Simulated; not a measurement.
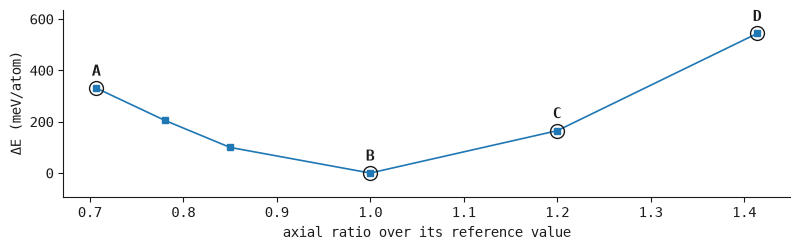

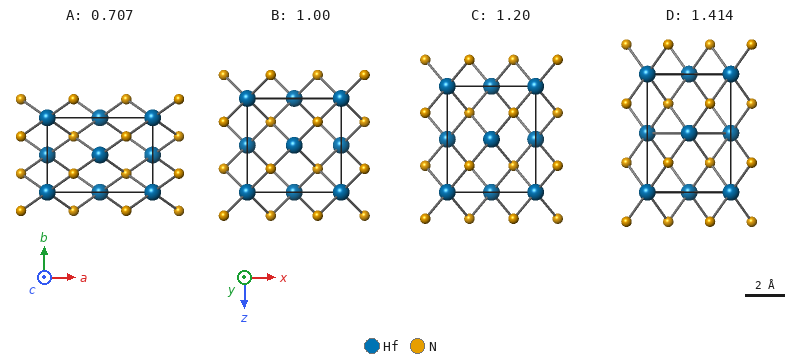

A crystal of HfN (F-43m): the ratio of the cell's length along z to its lengths across, counted as 1 for the reference, is changed at fixed volume (a tetragonal or Bain path), with the atoms kept at their fractional coordinates. x, y and z are the Cartesian axes of the input. The lettered frames are marked on the plot. The picture is a ball-and-stick view of the conventional cell (4 times the calculation's cell), seen along the c axis. Lengths and directions refer to the drawn axes.

Level of theory: DFT PBE, scalar-relativistic, plane waves, PAW. (plane-wave cutoff 420 eV; k-point mesh 24 × 24 × 24; occupations gaussian; smearing width 0.15 eV; no spin polarisation). Energies (free energies at the smearing named) are counted from the relaxed crystal.

Q: What does the scan show?

A: Of the computed points the lowest is at the relative ratio 1.00, 0 meV/atom. The end points stand at 331 meV/atom (0.707) and 544 meV/atom (1.414). The distortion takes the space group from F-43m to I-4m2. At the relative ratio 1.414 the cell of the drawing goes a 4.915 → 4.379 Å, b 4.915 → 6.192 Å, c 4.915 → 4.379 Å.

The computed points:

```tsv
axial ratio over its reference value	ΔE (meV/atom)
0.707	331
0.780	205
0.850	100
1.000	0
1.200	165
1.414	544
```

Time and hardware: 6 of the runs behind this (PBE single point; inputs of 2 atoms) took 23 to 49 s of wall time each (median 46 s), on one thread of Arm Neoverse V2. Launch command: `dft run input.yaml --threads 1 --pin off --max-ram 2560MiB --backend cpu --events-out ev --progress --plain --runs-dir out`. The hosts were shared, and the program was a development build.
